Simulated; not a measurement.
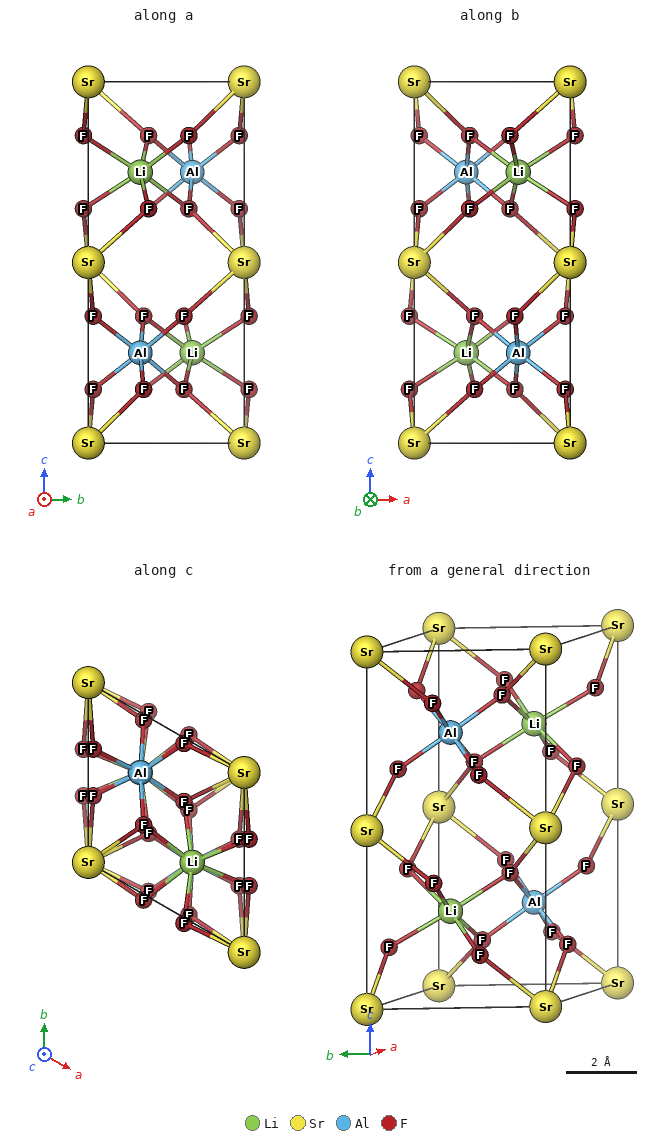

Ball-and-stick representation of a periodic structure, projected along the a axis, along the b axis, along the c axis and from a general direction. The wireframe shows the conventional unit cell.

Counted as bonded: Al–F up to 2.31 Å, F–Li up to 2.41 Å, F–Sr up to 3.10 Å (cut-off distances).

**Find the formula by counting the atoms in the cell.**

SrLiAlF₆. The cell holds 2 Sr, 2 Li, 2 Al, 12 F, counting shared atoms by their share.

**Which space group does it belong to?**

P-31c (No. 163), with Li on 2c, Sr on 2b, Al on 2d and F on 12i.

**Which atoms are bonded to Li?**

Each Li has six F in a distorted octahedral arrangement at about 2.0 Å.

**Describe the bonded network.**

With all bonds counted the structure is a three-dimensional framework. Leaving out the bonds to Li and Sr, what remains is separate AlF6 groups.

Its origin is a structure listed in the Materials Project. Earlier steps of the study, as a rule a relaxation of our own, may have changed the cell and positions, so they can lie some per cent off the listed ones. The program was used for an electronic-structure calculation on it.

The PBE single point behind this (18 atoms in its input) took 2.1 s of wall time on 8 threads of Arm Neoverse V2, with a peak memory of 0.64 GiB. The command was `dft run input.yaml --threads 8 --pin off --max-ram 16384MiB --backend cpu --events-out ev --progress --plain --runs-dir out`. The host was shared, and the program was a development build.
